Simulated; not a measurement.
## Single-point calculation of ZrS$_{2}$

- system: ZrS$_{2}$ (slab, 6 atoms in the cell)
- method: DFT PBE+D3(BJ), scalar-relativistic, plane waves, PAW, no spin polarisation

The structure derives from an entry of the Crystallography Open Database.

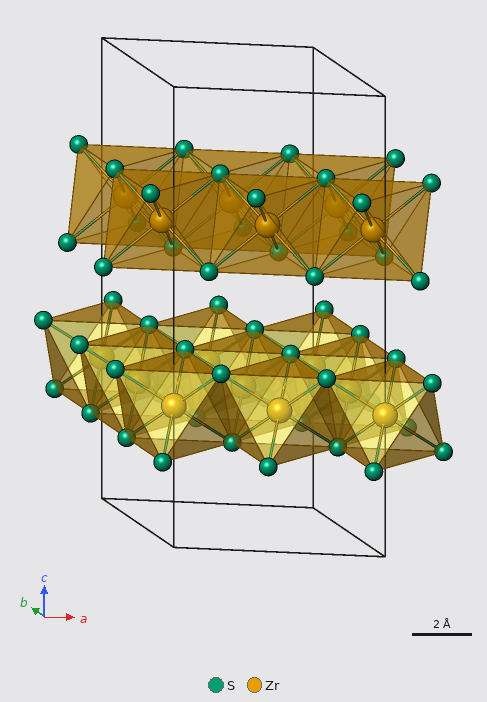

*The structure (polyhedral view of the 2 × 2 repeat of the cell, with the vacuum cut short, seen slightly off an axis; polyhedra are completed across the faces of the cell).*

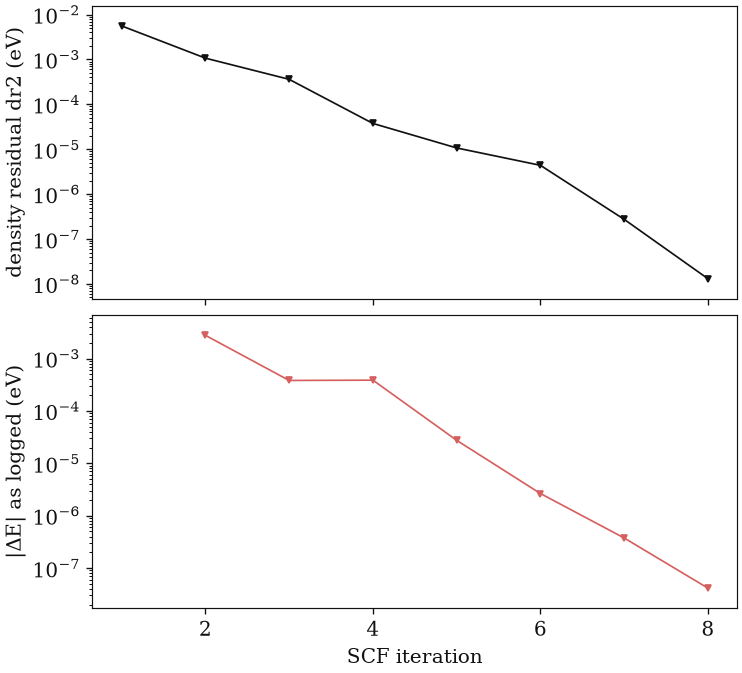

*Convergence of the self-consistent field: density residual dr2 and size of the energy change against the SCF iteration.*

The residual falls at every step.

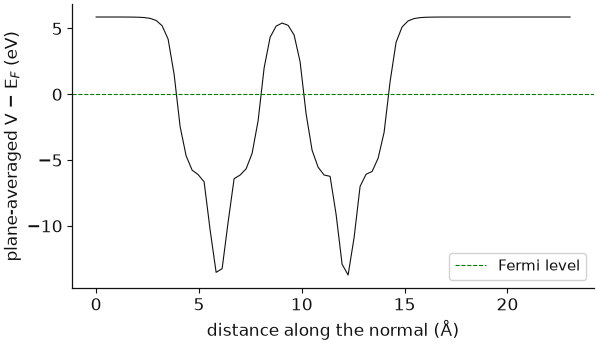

*Plane average of the electrostatic potential energy of an electron across the cell, from the Fermi level.*

The vacuum level lies 5.87 eV above the Fermi level.

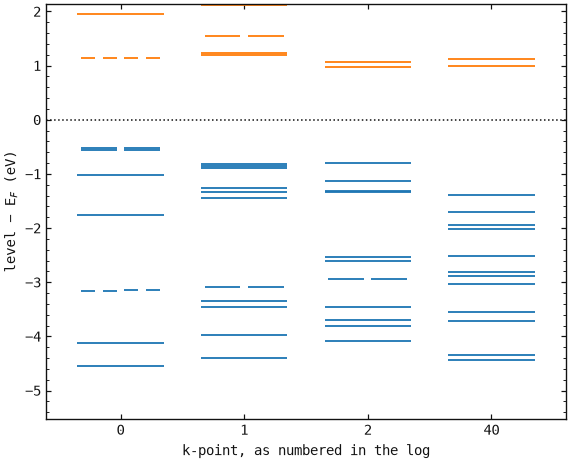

*Kohn–Sham levels near the Fermi level (dotted) at the few k-points that the log prints; levels within 0.02 eV of each other stand side by side.*

Among these points the highest filled and lowest empty levels are 1.50 eV apart; the gap on the full mesh, 1.05 eV, has an edge at a point that isn't printed.

These pictures come from the run below.

**Input**
```yaml
crystal:
  lattice:
    - [3.6485682298, 0.0, 0.0]
    - [-1.8242841149, 3.1597527745, 0.0]
    - [0.0, 0.0, 23.3341567059]
  atoms:
    - { symbol: S, position: [0.6666666667, 0.3333333333, 0.1928503377] }
    - { symbol: Zr, position: [0.0, 0.0, 0.2553569538] }
    - { symbol: S, position: [0.3333333333, 0.6666666667, 0.31786357] }
    - { symbol: S, position: [0.3333333333, 1.0, 0.4588585946] }
    - { symbol: Zr, position: [1.0, 1.3333333333, 0.5213652108] }
    - { symbol: S, position: [0.6666666667, 0.6666666667, 0.5838718269] }
basis:
  ecutwfc: 420
kpoints:
  mp_grid: { grid: [9, 9, 1] }
hamiltonian:
  xc: pbe
  dispersion: d3bj
scf:
  occupations: { method: gaussian, width: 0.05 }
output:
  forces: true
  eigenvalues: true
efield:
  axis: 3
  dipole_correction: true
  ramp_width: 0.04
```

Launch command:
```bash
dft run input.yaml --threads 1 --pin off --max-ram 3072MiB --backend cpu --events-out ev --progress --plain --runs-dir out
```

**The program's output**
```
Engine: dft, x86_64-unknown-linux-gnu
Pseudopotentials: kind: paw
Pseudopotential: S, paw, valence charge 6, recommended cutoff 420 eV (normal), S.paw
Pseudopotential: Zr, paw, valence charge 12, recommended cutoff 420 eV (normal), Zr.paw
Functional definition: PBE
  parameter kappa = 0.804
  parameter beta = 0.06672455060314922
  exchange = pbe_x(kappa = kappa, mu = beta*pi^2/3)
  correlation = pbe_c(beta = beta)
Crystal: 6 atoms, lattice volume = 269.010 Å³
Basis set: ecut = 420 eV, 5189 PW (Γ), exchange–correlation on 50×50×320 points (8 copies of the dense FFT grid, shifted against one another)
Bands: 30, of which v1, the nominal top of the filled ones, is band 24 counted from 1 (23 counted from 0)
Symmetry: 1 space group operations
k-points: 41 of 81 (time reversal used)
Non-local potential: S, projectors of the file, l = 0: 2, l = 1: 2, l = 2: 2
Non-local potential: Zr, projectors of the file, l = 0: 3, l = 1: 2, l = 2: 2, l = 3: 2
PAW form: soft (Blöchl's): semilocal exchange-correlation on the pseudo side does not see the compensation charge
PAW one-centre angular grid: S, 110 points (default); XC on 64 Gauss nodes
PAW one-centre angular grid: Zr, 590 points (default); XC on 64 Gauss nodes
Initial density: superposition of atomic densities (neutral atoms: chi_scale 0, normalization atom), corrected by the library's trained network
Initial wavefunctions: pseudopotential atomic-orbital guess
Functional: x = pbe(κ = 0.804, μ = 0.2195149727645171), c = pbe(β = 0.06672455060314922)
SCF iter   1: F=—  HF=-11986.968456 eV  |F-HF|=—  |Δ(HF+E_count)|=         —  Δρ=9.89e-4  dr2=5.59e-3  ethr=1.77e-3  p=-0.000 e·Å  D=-8.89e-6 V/Å  ΔV_dip=0.00 eV  dr2_dipole=3.51e-9  V_vac-E_F(+/−)=5.75/5.75 eV  ⟨swp⟩=6.5  Hψ=5705  notcnv=0
efield: sawtooth ramp at fractional position 0.8684 (placed from the atoms, in the widest stretch of the axis that holds none; the zero of the levels goes with the place), width 0.0400; the density the first Hamiltonian is built on has a dipole p = -0.000 e·Å; the dipole correction subtracts the counter field D = -8.89e-6 V/Å, which shifts the + side's vacuum level by +0.00 eV against the − side's; the planar-averaged density in the ramp window peaks in size at 5.2e-5 e/Å³
preconditioner: auto → Resta (q_TF=auto, 2.047 Å⁻¹)  ε∞=4.2  [insulator: Δε(μ)=1.043 eV  Ē_g=7.215 eV  σ=0.050 eV  W_gap=1.00  n_scr=32 (ndim 8)  ℏωp=12.8 eV  f_vac=0.472  D(μ)=0.00/eV (n_scr^D=0)  ε∞_Penn≈4.2  vacuum switching on, ρ_ref=3.8e-3 e/Å³]
SCF iter   2: F=—  HF=-11986.971239 eV  |F-HF|=—  |Δ(HF+E_count)|=   2.78e-3  Δρ=5.62e-4  dr2=1.07e-3  ethr=1.16e-5  p=-0.000 e·Å  D=-1.90e-5 V/Å  ΔV_dip=0.00 eV  dr2_dipole=1.48e-8  V_vac-E_F(+/−)=5.81/5.81 eV  ⟨swp⟩=3.0  Hψ=2901  notcnv=0  defer=3
SCF iter   3: F=—  HF=-11986.971621 eV  |F-HF|=—  |Δ(HF+E_count)|=   3.82e-4  Δρ=2.65e-4  dr2=3.61e-4  ethr=2.22e-6  p=-0.000 e·Å  D=-2.02e-6 V/Å  ΔV_dip=0.00 eV  dr2_dipole=6.50e-10  V_vac-E_F(+/−)=5.82/5.82 eV  ⟨swp⟩=2.0  Hψ=1592  notcnv=0  defer=3
SCF iter   4: F=—  HF=-11986.972008 eV  |F-HF|=—  |Δ(HF+E_count)|=   3.87e-4  Δρ=7.02e-5  dr2=3.76e-5  ethr=7.53e-7  p=-0.000 e·Å  D=-4.18e-6 V/Å  ΔV_dip=0.00 eV  dr2_dipole=8.33e-10  V_vac-E_F(+/−)=5.85/5.85 eV  ⟨swp⟩=2.1  Hψ=1644  notcnv=0  defer=3
SCF iter   5: F=—  HF=-11986.972035 eV  |F-HF|=—  |Δ(HF+E_count)|=   2.75e-5  Δρ=3.31e-5  dr2=1.07e-5  ethr=7.83e-8  p=0.000 e·Å  D=1.33e-6 V/Å  ΔV_dip=-0.00 eV  dr2_dipole=6.42e-10  V_vac-E_F(+/−)=5.86/5.86 eV  ⟨swp⟩=2.0  Hψ=1662  notcnv=0  defer=3
SCF iter   6: F=—  HF=-11986.972033 eV  |F-HF|=—  |Δ(HF+E_count)|=   2.65e-6  Δρ=2.39e-5  dr2=4.39e-6  ethr=2.23e-8  p=-0.000 e·Å  D=-5.17e-6 V/Å  ΔV_dip=0.00 eV  dr2_dipole=2.30e-9  V_vac-E_F(+/−)=5.87/5.87 eV  ⟨swp⟩=2.0  Hψ=1654  notcnv=0  defer=3
SCF iter   7: F=—  HF=-11986.972032 eV  |F-HF|=—  |Δ(HF+E_count)|=   3.75e-7  Δρ=7.07e-6  dr2=2.75e-7  ethr=9.14e-9  p=0.000 e·Å  D=2.44e-6 V/Å  ΔV_dip=-0.00 eV  dr2_dipole=8.88e-10  V_vac-E_F(+/−)=5.87/5.87 eV  ⟨swp⟩=2.0  Hψ=1640  notcnv=0  defer=3
SCF iter   8: F=-11986.972032 eV  HF=-11986.972032 eV  |F-HF|=4.83e-9  |Δ(HF+E_count)|=   4.14e-8  Δρ=1.59e-6  dr2=1.31e-8  ethr=2.08e-10  p=-0.000 e·Å  D=-4.27e-6 V/Å  ΔV_dip=0.00 eV  dr2_dipole=1.80e-9  V_vac-E_F(+/−)=5.87/5.87 eV  ⟨swp⟩=10.8  Hψ=5761  notcnv=0
SCF 1 converged in 8 iterations: F = -11986.972032 eV  dr2 = 1.31e-8
  greatest PAW one-centre occupation: 0.995 electrons in one spin orbital (limit 2), on the Zr atom at site 4 (counted from 0), in its partial waves of l = 0
SCF converged after 8 iterations
Free energy (F): -11986.972032 eV
Harris-Foulkes:  -11986.972032 eV  (|F-HF|=4.83e-9)
Internal energy: -11986.972032 eV  (E = F + TS)
E sigma→0 (E₀):  -11986.972032 eV
Fermi energy:    0.890093 eV
Dipole field:    D = 0.000045 V/Å  (p = 0.000067 e·Å, saw-weighted, corrected)
Work function:   Φ+ = 5.8720 eV   Φ− = 5.8730 eV
Levels:          The Fermi level and band energies are counted from a zero that moves with the ramp; work functions are not
--- Per-component energies (eV) ---
  E_band       = -646.210477
  E_kinetic    = 1093.568732
  E_local      = -20921.747719  (includes V_loc(G=0)·N_el)
  E_nonlocal   = 269.185383
  E_hartree    = 9912.537660
  E_xc         = -713.737382
  E_vxc        = -733.880145  (∫ρ·V_xc dr)
  E_paw        = -8307.670953  (= ΣΔE_a)
  E_vpaw       = -178.408914  (= ΣTr[D̂ρ^β])
  E_aug_tail   = 0.000054  (compensation charges beyond the density's cutoff)
  E_efield     = 0.000000  (sawtooth field / dipole correction)
  E_vefield    = 0.000000  (∫n·V_field dr)
  E_ewald      = 6682.607022
  E_disp       = -1.714830  (pairwise vdW)
  E_smearing   = -0.000000  (= −TS)
  E_closure    = -0.000000  (closes the sum)
  Σ components = -11986.972032   (vs F -11986.972032, Δ=0.00e0)
--- Forces (eV/Å), atoms counted from 1 ---
  atom   1  S      0.00399631    -0.00552311     0.00684389
  atom   2  Zr    -0.00304120     0.00091438     0.04520579
  atom   3  S      0.01290577    -0.01939978     0.01078590
  atom   4  S     -0.01034730     0.02087717    -0.01083737
  atom   5  Zr    -0.00072878    -0.00309086    -0.04514680
  atom   6  S     -0.00278529     0.00622203    -0.00689240
  max |Σ_I F_I| component: 4.10e-5 eV/Å
--- Band table (eV; the first three rows and the last of 41) ---
  k-point 0: bands = ["-48.4959", "-48.4958", "-26.5640", "-26.5639", "-26.4071", "-26.4070", "-26.4058", "-26.4058", "-12.1471", "-12.0607", "-11.0095", "-10.8827", "-3.6644", "-3.2328", "-2.2739", "-2.2737", "-2.2614", "-2.2612", "-0.8670", "-0.1330", "0.3236", "0.3241", "0.3638", "0.3659", "2.0325", "2.0330", "2.0374", "2.0379", "2.8396", "3.0804"]
  k-point 1: bands = ["-48.4935", "-48.4935", "-26.5569", "-26.5567", "-26.4400", "-26.4389", "-26.4141", "-26.4130", "-12.0205", "-11.9345", "-11.0226", "-10.9047", "-3.5097", "-3.0911", "-2.5607", "-2.4597", "-2.1981", "-2.1900", "-0.5497", "-0.4526", "-0.3771", "-0.0010", "0.0303", "0.0751", "2.0933", "2.1150", "2.4364", "2.4427", "3.0081", "3.2723"]
  k-point 2: bands = ["-48.4875", "-48.4874", "-26.5401", "-26.5398", "-26.5213", "-26.5200", "-26.4319", "-26.4308", "-11.6925", "-11.6090", "-11.0475", "-10.9522", "-3.2013", "-2.9096", "-2.8011", "-2.5707", "-2.0564", "-2.0432", "-1.7100", "-1.6444", "-0.4468", "-0.4227", "-0.2414", "0.0930", "1.8698", "1.9479", "3.0754", "3.0858", "3.3913", "3.6246"]
  k-point 40: bands = ["-48.4772", "-48.4771", "-26.6439", "-26.6436", "-26.5074", "-26.5072", "-26.4777", "-26.4777", "-11.2517", "-11.1685", "-10.9151", "-10.8379", "-3.5476", "-3.4455", "-2.8218", "-2.6561", "-2.1507", "-1.9885", "-1.9296", "-1.6265", "-1.1197", "-1.0559", "-0.8137", "-0.5079", "1.8775", "2.0150", "3.4135", "3.5057", "4.0022", "4.0224"]
```

**Summary**

```tsv
quantity	value
outcome	converged
electrons treated	48
free energy	−11986.9720 eV
work function, top face	5.87 eV
work function, bottom face	5.87 eV
Fermi energy	0.890 eV
gap on the k-point mesh	1.05 eV
work function (upper face)	5.87 eV
largest force (length of the vector)	0.045 eV/Å
hardware	1 thread of Intel Xeon @ 2.50GHz (Skylake/Cascade Lake), 32 GiB of memory available, shared host
wall time	30 s
peak memory	0.62 GiB
```
